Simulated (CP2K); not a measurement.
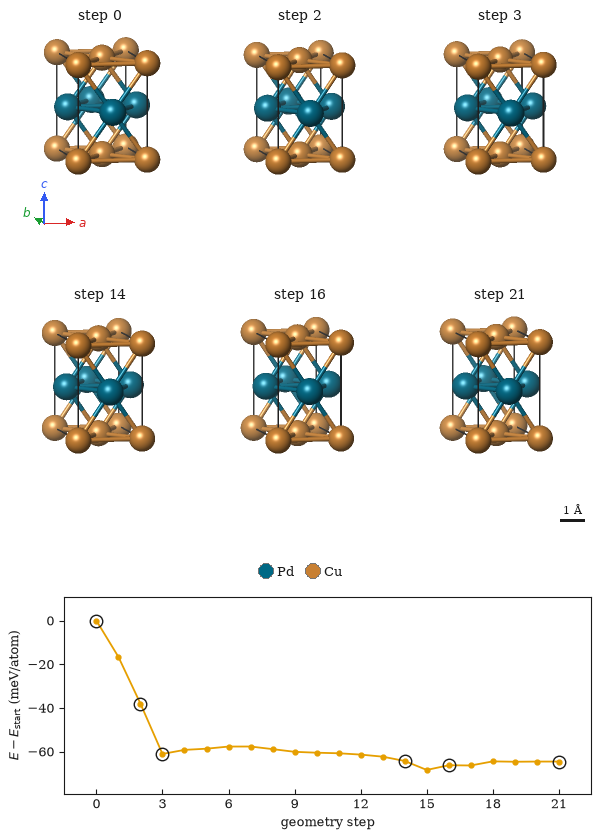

Frames of a relaxation of crystalline CuPd (set up in Cmmm), marked on the history of the run. The picture is a ball-and-stick view of the conventional cell (2 times the calculation's cell), seen slightly off an axis. Lengths and directions refer to the drawn axes.

The run lets cell and atoms move.

Theory: Kohn-Sham DFT of a periodic cell, LDA, GTH-PADE with UZH-TZVP basis in CP2K 2026.2.

The input:
```
&GLOBAL
  PROJECT cupd_vcrelax
  RUN_TYPE CELL_OPT
  PRINT_LEVEL LOW
&END GLOBAL
&FORCE_EVAL
  METHOD QS
  STRESS_TENSOR ANALYTICAL
  &DFT
    BASIS_SET_FILE_NAME BASIS_MOLOPT_UZH
    POTENTIAL_FILE_NAME GTH_POTENTIALS
    &MGRID
      CUTOFF 500
      REL_CUTOFF 60
      NGRIDS 5
    &END MGRID
    &QS
      METHOD GPW
      EPS_DEFAULT 1.0E-9
      EXTRAPOLATION USE_PREV_P
    &END QS
    &KPOINTS
      SCHEME MONKHORST-PACK 8 8 5
      GAMMA_CENTERED T
    &END KPOINTS
    &SCF
      SCF_GUESS ATOMIC
      EPS_SCF 1.0E-6
      MAX_SCF 100
      ADDED_MOS 16
      CHOLESKY OFF
      EPS_EIGVAL 1.0E-7
      &DIAGONALIZATION ON
        ALGORITHM STANDARD
      &END DIAGONALIZATION
      &MIXING ON
        METHOD BROYDEN_MIXING
        ALPHA 0.4
        BETA 1.5
        NBUFFER 8
      &END MIXING
      &SMEAR ON
        METHOD FERMI_DIRAC
        ELECTRONIC_TEMPERATURE [K] 580.226
      &END SMEAR
    &END SCF
    &XC
      &XC_FUNCTIONAL
        &LDA_X
        &END LDA_X
        &LDA_C_PW
        &END LDA_C_PW
      &END XC_FUNCTIONAL
    &END XC
    &PRINT
      &KPOINTS ON
      &END KPOINTS
      &MULLIKEN ON
        &EACH
          CELL_OPT 0
        &END EACH
        ADD_LAST NUMERIC
      &END MULLIKEN
      &MO ON
        ENERGIES T
        OCCUPATION_NUMBERS T
        &EACH
          QS_SCF 0
          CELL_OPT 0
        &END EACH
        ADD_LAST NUMERIC
      &END MO
    &END PRINT
  &END DFT
  &SUBSYS
    &CELL
      ABC 2.6700109374 2.6700109374 4.1879990000
      ALPHA_BETA_GAMMA 90.0000000000 90.0000000000 110.7385686979
      PERIODIC XYZ
    &END CELL
    &COORD
      SCALED
      Pd  0.5000000000 0.5000000000 0.5000000000
      Cu  0.0000000000 0.0000000000 0.0000000000
    &END COORD
    &KIND Pd
      BASIS_SET TZVP-MOLOPT-PBE-GTH-q18
      POTENTIAL GTH-PADE-q18
    &END KIND
    &KIND Cu
      BASIS_SET TZVP-MOLOPT-PBE-GTH-q11
      POTENTIAL GTH-PADE-q11
    &END KIND
    &PRINT
      &ATOMIC_COORDINATES ON
      &END ATOMIC_COORDINATES
      &CELL ON
      &END CELL
    &END PRINT
  &END SUBSYS
  &PRINT
    &FORCES ON
    &END FORCES
    &STRESS_TENSOR ON
    &END STRESS_TENSOR
  &END PRINT
&END FORCE_EVAL
&MOTION
  &CELL_OPT
    OPTIMIZER BFGS
    MAX_ITER 40
    MAX_FORCE [eV*angstrom^-1] 0.05
    RMS_FORCE [eV*angstrom^-1] 0.05
    MAX_DR 1.0E-2
    RMS_DR 1.0E-2
    EXTERNAL_PRESSURE [bar] 50000.0
    PRESSURE_TOLERANCE [bar] 200
    KEEP_SPACE_GROUP T
  &END CELL_OPT
  &PRINT
    &TRAJECTORY ON
    &END TRAJECTORY
    &CELL ON
    &END CELL
    &FORCES ON
    &END FORCES
    &STRESS ON
    &END STRESS
    &RESTART OFF
    &END RESTART
    &RESTART_HISTORY OFF
    &END RESTART_HISTORY
  &END PRINT
&END MOTION
```

Run as
```bash
OMP_NUM_THREADS=1 cp2k.psmp -i cupd_vcrelax.inp -o cupd_vcrelax.out
```

Q: Describe the path.

A: The energy falls by 64.6 meV per atom in 21 geometry steps. With the target pressure of 5 GPa, the enthalpy E + pV changes by −110 meV per atom. The atoms keep their places relative to the cell (all moves are under 0.005 Å). The volume changes by −10.5 %, with a 3.035 → 2.739 Å (−9.7 %), b 4.394 → 4.365 Å (−0.7 %), c 4.188 → 4.183 Å (−0.1 %), γ 90.0° → 89.9°. Among the contacts that change: Pd–Pd 3.035 → 2.739 Å, Cu–Cu 3.035 → 2.739 Å, Pd–Pd 2.670 → 2.574 Å, Cu–Cu 2.670 → 2.574 Å. The space group stays Cmmm (No. 65). From step 0 to 2: volume −13.1 %, energy −38.0 meV per atom. From step 2 to 3: volume +3.7 %, energy −23.0 meV per atom. From step 3 to 14: volume −0.1 %, energy −3.2 meV per atom. From step 14 to 16: volume +0.2 %, energy −2.0 meV per atom. From step 16 to 21: volume −0.8 %, energy +1.7 meV per atom.

Cost: the LDA cell relaxation behind this (2 atoms in its input) took 42 min on one thread of Arm Neoverse V2. The host was shared with other jobs.
